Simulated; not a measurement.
# TaTi (Cmmm): a series of runs

Runs on TaTi. Level: LDA. Tasks: single point, equation of state.

All numbers are computed with an electronic-structure code; they aren't measurements. Logs are shortened: lines on timing, memory, paths and dates and some standing lists are left out, and cuts for length are marked.

## (1) Starting point

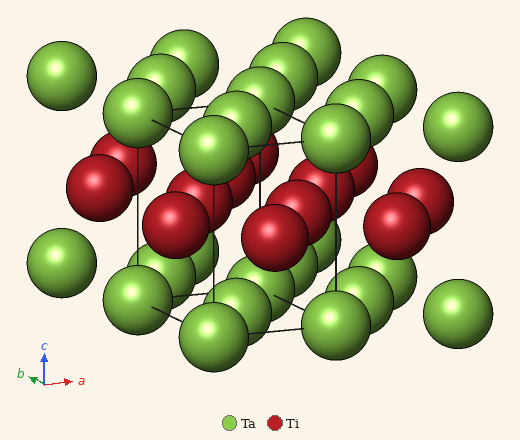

The structure, seen slightly off an axis (tantalum green, titanium red).

The cell comes from a database or a generator and needn't be the stable form of this composition.

## (2) Single point, LDA, 16.52 Å³/atom (volume scaled by 0.94)

Input file input.yaml:

```yaml
crystal:
  lattice:
    - [1.5995423285, -2.2505918848, 0.0]
    - [1.5995423285, 2.2505918848, 0.0]
    - [0.0, 0.0, 4.5885073962]
  atoms:
    - { symbol: Ta, position: [0.0, 0.0, 0.0] }
    - { symbol: Ti, position: [0.5, 0.5, 0.5] }
hamiltonian:
  xc: lda
  pseudopotentials: { kind: paw }
kpoints:
  mp_grid: { grid: [10, 10, 6] }
scf:
  occupations: { method: fermi_dirac, width: 0.05 }
output:
  forces: true
  stress: true
  eigenvalues: true
```

Potentials or basis: built-in PAW.

Started as:

```bash
$ dft run input.yaml --threads 2 --pin off --max-ram 5632MiB --backend cpu --events-out ev --progress --plain --runs-dir out
```

The log of the run:

```text
Warning: RAYON_NUM_THREADS=2 ignored (pool sized by the plan → 2); use --threads N
Engine: dft, aarch64-unknown-linux-gnu
Pseudopotentials: kind: paw
Pseudopotential: Ta, paw, valence charge 13, recommended cutoff 420 eV (normal), Ta.paw
Pseudopotential: Ti, paw, valence charge 12, recommended cutoff 420 eV (normal), Ti.paw
Functional definition: SPW92
  exchange = slater_x
  correlation = pw_c
Crystal: 2 atoms, lattice volume = 33.036 Å³
Basis set: ecut = 420 eV, 649 PW (Γ)
Bands: 17, of which v1, the nominal top of the filled ones, is band 13 counted from 1 (12 counted from 0)
Symmetry: 8 space group operations
Space group: Cmmm (ITA 65), of the structure as read, at distance tolerance 3.2e-5 Å
k-points: 124 of 600
Non-local potential: Ta, projectors of the file, l = 0: 3, l = 1: 2, l = 2: 2, l = 3: 1
Non-local potential: Ti, projectors of the file, l = 0: 3, l = 1: 2, l = 2: 3, l = 3: 1
PAW form: soft (Blöchl's): semilocal exchange-correlation on the pseudo side does not see the compensation charge
PAW frozen core: Ta, regenerated for the run's functional, and the local potential with it (the file was generated under x = pbe(κ = 0.804, μ = 0.2195149727645171), c = pbe(β = 0.06672455060314922))
PAW frozen core: Ti, regenerated for the run's functional, and the local potential with it (the file was generated under x = pbe(κ = 0.804, μ = 0.2195149727645171), c = pbe(β = 0.06672455060314922))
PAW one-centre angular grid: Ta, 590 points (default); XC on 64 Gauss nodes
PAW one-centre angular grid: Ti, 590 points (default); XC on 64 Gauss nodes
Initial density: superposition of atomic densities (neutral atoms: chi_scale 0, normalization atom), corrected by the library's trained network
Initial wavefunctions: pseudopotential atomic-orbital guess
Functional: x = slater, c = lda
SCF iter   1: F=—  HF=-12132.835380 eV  |F-HF|=—  |Δ(HF+E_count)|=         —  Δρ=1.16e-2  dr2=1.09e-1  ethr=1.77e-3  ⟨swp⟩=5.0  Hψ=8867  notcnv=0
preconditioner: auto → none  [metal: Δε(μ)=0.012 eV  Ē_g=4.170 eV  σ=0.050 eV  W_gap=0.06  n_scr=6 (ndim 8)  ℏωp=19.4 eV  f_vac=0.000  D(μ)=3.77/eV (n_scr^D=42)  sad-step TF]
SCF iter   2: F=—  HF=-12132.833614 eV  |F-HF|=—  |Δ(HF+E_count)|=   1.77e-3  Δρ=9.95e-3  dr2=8.29e-2  ethr=4.34e-4  ⟨swp⟩=1.1  Hψ=3109  notcnv=0
SCF iter   3: F=—  HF=-12132.827134 eV  |F-HF|=—  |Δ(HF+E_count)|=   6.48e-3  Δρ=2.07e-3  dr2=2.01e-3  ethr=3.32e-4  ⟨swp⟩=2.0  Hψ=2617  notcnv=0
SCF iter   4: F=—  HF=-12132.827024 eV  |F-HF|=—  |Δ(HF+E_count)|=   1.10e-4  Δρ=6.71e-4  dr2=3.33e-4  ethr=8.03e-6  ⟨swp⟩=1.4  Hψ=2193  notcnv=0
SCF iter   5: F=—  HF=-12132.826960 eV  |F-HF|=—  |Δ(HF+E_count)|=   6.43e-5  Δρ=1.59e-4  dr2=2.69e-5  ethr=1.33e-6  ⟨swp⟩=2.2  Hψ=2572  notcnv=0
SCF iter   6: F=—  HF=-12132.826959 eV  |F-HF|=—  |Δ(HF+E_count)|=   1.41e-6  Δρ=3.33e-5  dr2=9.43e-7  ethr=1.08e-7  ⟨swp⟩=1.0  Hψ=2107  notcnv=0  defer=1
SCF iter   7: F=-12132.826959 eV  HF=-12132.826959 eV  |F-HF|=4.01e-8  |Δ(HF+E_count)|=   6.54e-8  Δρ=6.43e-6  dr2=4.53e-8  ethr=4.00e-10  ⟨swp⟩=4.4  Hψ=6516  notcnv=0
the search or the solves at the SCF's close seem to have found levels that the self-consistency loop had missed (the run counts 1). By its estimate they hold under 1e-12 electrons; where the run keeps them, the occupations were computed again with them
SCF 1 converged in 7 iterations: F = -12132.826959 eV  dr2 = 4.53e-8
SCF converged after 7 iterations
Free energy (F): -12132.826959 eV
Harris-Foulkes:  -12132.826959 eV  (|F-HF|=4.01e-8)
Internal energy: -12132.794772 eV  (E = F + TS)
E sigma→0 (E₀):  -12132.810865 eV
Entropy (-TS):   -0.032187 eV (-16.094 meV/atom)
Fermi energy:    16.895141 eV
--- Per-component energies (eV) ---
  E_band       = -233.267042
  E_kinetic    = 642.690737
  E_local      = -1294.644830  (includes V_loc(G=0)·N_el)
  E_nonlocal   = 33.762111
  E_hartree    = 501.390736
  E_xc         = -314.677961
  E_vxc        = -327.256083  (∫ρ·V_xc dr)
  E_paw        = -9148.563738  (= ΣΔE_a)
  E_vpaw       = -290.601166  (= ΣTr[D̂ρ^β])
  E_aug_tail   = 0.000246  (compensation charges beyond the density's cutoff)
  E_ewald      = -2553.336925
  E_core_change = 0.584853  (= ΣΔE_core)
  E_smearing   = -0.032187  (= −TS)
  E_closure    = 0.000000  (closes the sum)
  Σ components = -12132.826959   (vs F -12132.826959, Δ=0.00e0)
--- Forces (eV/Å), atoms counted from 1 ---
  atom   1  Ta     0.00000000     0.00000000     0.00000000
  atom   2  Ti     0.00000000     0.00000000     0.00000000
  max |Σ_I F_I| component: 1.97e-31 eV/Å
--- Stress (GPa, compression-positive) ---
       -0.349250       0.000000      -0.000000
        0.000000       1.298123      -0.000000
       -0.000000      -0.000000      -1.044129
  P = ⅓ Tr σ = -0.0318 GPa (-0.318 kbar)
--- Band table (eV; the first three rows and the last of 124) ---
  k-point 0: bands = ["-49.9877", "-38.8089", "-16.8402", "-16.0950", "-15.8111", "-15.1740", "-15.0820", "-15.0022", "9.6949", "13.2568", "15.6477", "17.6729", "17.7341", "17.9142", "18.4566", "19.8132", "19.9274"]
  k-point 1: bands = ["-49.9876", "-38.8093", "-16.7982", "-16.0889", "-15.8111", "-15.2251", "-15.0893", "-15.0021", "9.9452", "13.2685", "15.7363", "17.5383", "17.6519", "17.8888", "18.1473", "19.7482", "19.9184"]
  k-point 2: bands = ["-49.9875", "-38.8101", "-16.7053", "-16.0766", "-15.8110", "-15.3364", "-15.1042", "-15.0021", "10.5791", "13.1549", "15.9639", "16.9600", "17.2209", "17.4607", "18.7960", "19.5679", "19.9011"]
  k-point 123: bands = ["-49.8294", "-38.6545", "-17.1843", "-16.6398", "-16.3918", "-15.7267", "-15.4109", "-15.2533", "13.5098", "14.7260", "15.1942", "15.9282", "18.1060", "18.1312", "18.7098", "19.0188", "21.3310"]
```

Wall time 3.8 s (2 threads of Arm Neoverse N1, shared host); peak memory 0.35 GiB.

Results:

| Item | Value |
| --- | --- |
| Free energy | -12132.8270 eV |
| Pressure | 0.0 GPa |
| Band gap on the k mesh | none (metal or under the smearing width) |

## (3) Single point, LDA, 16.87 Å³/atom (volume scaled by 0.96)

Edit input.yaml of step 2 so:

```diff
@@ -2,5 +2,5 @@
   lattice:
-    - [1.5995423285, -2.2505918848, 0.0]
-    - [1.5995423285, 2.2505918848, 0.0]
-    - [0.0, 0.0, 4.5885073962]
+    - [1.6108070822, -2.2664416456, 0.0]
+    - [1.6108070822, 2.2664416456, 0.0]
+    - [0.0, 0.0, 4.6208218932]
   atoms:
```

Potentials or basis: built-in PAW.

Started as:

```bash
$ dft run input.yaml --threads 2 --pin off --max-ram 5632MiB --backend cpu --events-out ev --progress --plain --runs-dir out
```

Wall time 2.9 s (2 threads of Arm Neoverse N1, shared host); peak memory 0.35 GiB.

The run converged. Its results:

- Free energy: -12132.8194 eV
- Pressure: -3.4 GPa
- Band gap on the k mesh: none (metal or under the smearing width)

## (4) Single point, LDA, 17.22 Å³/atom (volume scaled by 0.98)

Edit input.yaml of step 3 so:

```diff
@@ -2,5 +2,5 @@
   lattice:
-    - [1.6108070822, -2.2664416456, 0.0]
-    - [1.6108070822, 2.2664416456, 0.0]
-    - [0.0, 0.0, 4.6208218932]
+    - [1.6219164476, -2.2820727716, 0.0]
+    - [1.6219164476, 2.2820727716, 0.0]
+    - [0.0, 0.0, 4.6526906375]
   atoms:
@@ -19 +19,5 @@
   eigenvalues: true
+  write_density: true
+  write_potential: true
+  elf: true
+  volumetric_format: npy
```

Started as:

```bash
$ dft run input.yaml --threads 2 --pin off --max-ram 5632MiB --backend cpu --events-out ev --progress --plain --runs-dir out
```

Wall time 4.1 s (2 threads of Arm Neoverse N1, shared host); peak memory 0.36 GiB.

Results (log left out):

```yaml
Free_energy: -12132.7979 eV
Pressure: -6.4 GPa
Band_gap_on_the_k_mesh: none (metal or under the smearing width)
```

## (5) Single point, LDA, 17.57 Å³/atom

Input file input.yaml:

```yaml
crystal:
  lattice:
    - [1.632875675, -2.29749265, 0.0]
    - [1.632875675, 2.29749265, 0.0]
    - [0.0, 0.0, 4.68412869]
  atoms:
    - { symbol: Ta, position: [0.0, 0.0, 0.0] }
    - { symbol: Ti, position: [0.5, 0.5, 0.5] }
hamiltonian:
  xc: lda
  pseudopotentials: { kind: paw }
kpoints:
  mp_grid: { grid: [10, 10, 6] }
scf:
  occupations: { method: fermi_dirac, width: 0.05 }
output:
  forces: true
  stress: true
  eigenvalues: true
```

Started as:

```bash
$ dft run input.yaml --threads 2 --pin off --max-ram 5632MiB --backend cpu --events-out ev --progress --plain --runs-dir out
```

Wall time 3.1 s (2 threads of Arm Neoverse N1, shared host); peak memory 0.35 GiB.

It converged, with:

* Free energy: -12132.7636 eV
* Pressure: -9.2 GPa
* Band gap on the k mesh: none (metal or under the smearing width)

## (6) Single point, LDA, 17.92 Å³/atom (volume scaled by 1.02)

Edit input.yaml of step 5 so:

```diff
@@ -2,5 +2,5 @@
   lattice:
-    - [1.632875675, -2.29749265, 0.0]
-    - [1.632875675, 2.29749265, 0.0]
-    - [0.0, 0.0, 4.68412869]
+    - [1.6436897363, -2.3127082765, 0.0]
+    - [1.6436897363, 2.3127082765, 0.0]
+    - [0.0, 0.0, 4.7151503139]
   atoms:
```

Potentials or basis: built-in PAW.

Started as:

```bash
$ dft run input.yaml --threads 2 --pin off --max-ram 5632MiB --backend cpu --events-out ev --progress --plain --runs-dir out
```

Run time: 4 s. Hardware: 2 threads of Arm Neoverse N1, shared host; peak memory 0.36 GiB.

Results (log left out):

* Free energy: -12132.7178 eV
* Pressure: -11.7 GPa
* Band gap on the k mesh: none (metal or under the smearing width)

## (7) Single point, LDA, 18.28 Å³/atom (volume scaled by 1.04)

Edit input.yaml of step 6 so:

```diff
@@ -2,5 +2,5 @@
   lattice:
-    - [1.6436897363, -2.3127082765, 0.0]
-    - [1.6436897363, 2.3127082765, 0.0]
-    - [0.0, 0.0, 4.7151503139]
+    - [1.6543633454, -2.3277262836, 0.0]
+    - [1.6543633454, 2.3277262836, 0.0]
+    - [0.0, 0.0, 4.745769031]
   atoms:
```

Started as:

```bash
$ dft run input.yaml --threads 2 --pin off --max-ram 5632MiB --backend cpu --events-out ev --progress --plain --runs-dir out
```

Run time: 4 s. Hardware: 2 threads of Arm Neoverse N1, shared host; peak memory 0.36 GiB.

The run converged. Its results:

* Free energy: -12132.6614 eV
* Pressure: -14.0 GPa
* Band gap on the k mesh: none (metal or under the smearing width)

## (8) Single point, LDA, 18.63 Å³/atom (volume scaled by 1.06)

Edit input.yaml of step 7 so:

```diff
@@ -2,5 +2,5 @@
   lattice:
-    - [1.6543633454, -2.3277262836, 0.0]
-    - [1.6543633454, 2.3277262836, 0.0]
-    - [0.0, 0.0, 4.745769031]
+    - [1.6649009757, -2.3425529654, 0.0]
+    - [1.6649009757, 2.3425529654, 0.0]
+    - [0.0, 0.0, 4.7759976742]
   atoms:
@@ -19 +19,5 @@
   eigenvalues: true
+  write_density: true
+  write_potential: true
+  elf: true
+  volumetric_format: npy
```

Started as:

```bash
$ dft run input.yaml --threads 2 --pin off --max-ram 5632MiB --backend cpu --events-out ev --progress --plain --runs-dir out
```

Wall time 4.2 s (2 threads of Arm Neoverse N1, shared host); peak memory 0.36 GiB.

It converged, with:

```
Free energy            : -12132.5954 eV
Pressure               : -16.1 GPa
Band gap on the k mesh : none (metal or under the smearing width)
```

## (9) Equation of state, LDA

Potentials or basis: built-in PAW.

No new run: the results of the series are fitted here.

What came out:

- Equilibrium volume: 16.51 Å³/atom (rough: see the caveat)
- Bulk modulus at fixed shape and positions: 164 GPa (rough)

Energy against volume, from the lowest point:
```
volume (Å³/atom)  energy (meV/atom)
          16.518               0.00
          16.870               3.79
          17.221              14.55
          17.573              31.67
          17.924              54.59
          18.276              82.77
          18.627             115.76
```

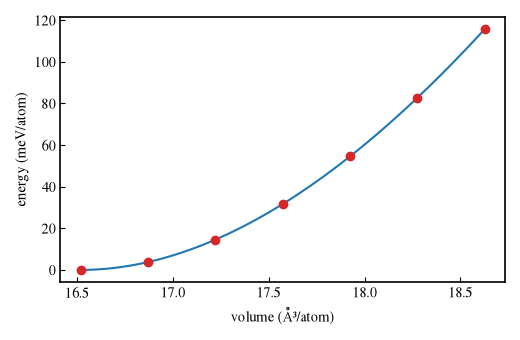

Energy against volume with the fitted curve.

Caveat: the fit and the pressures disagree, or the minimum lies at the end of the range; the cell was scaled at fixed shape and fractional positions, which overstates the stiffness of a crystal with free parameters, most of all of layers and chains. Spin-orbit coupling is left out, which matters for the levels of Ta.
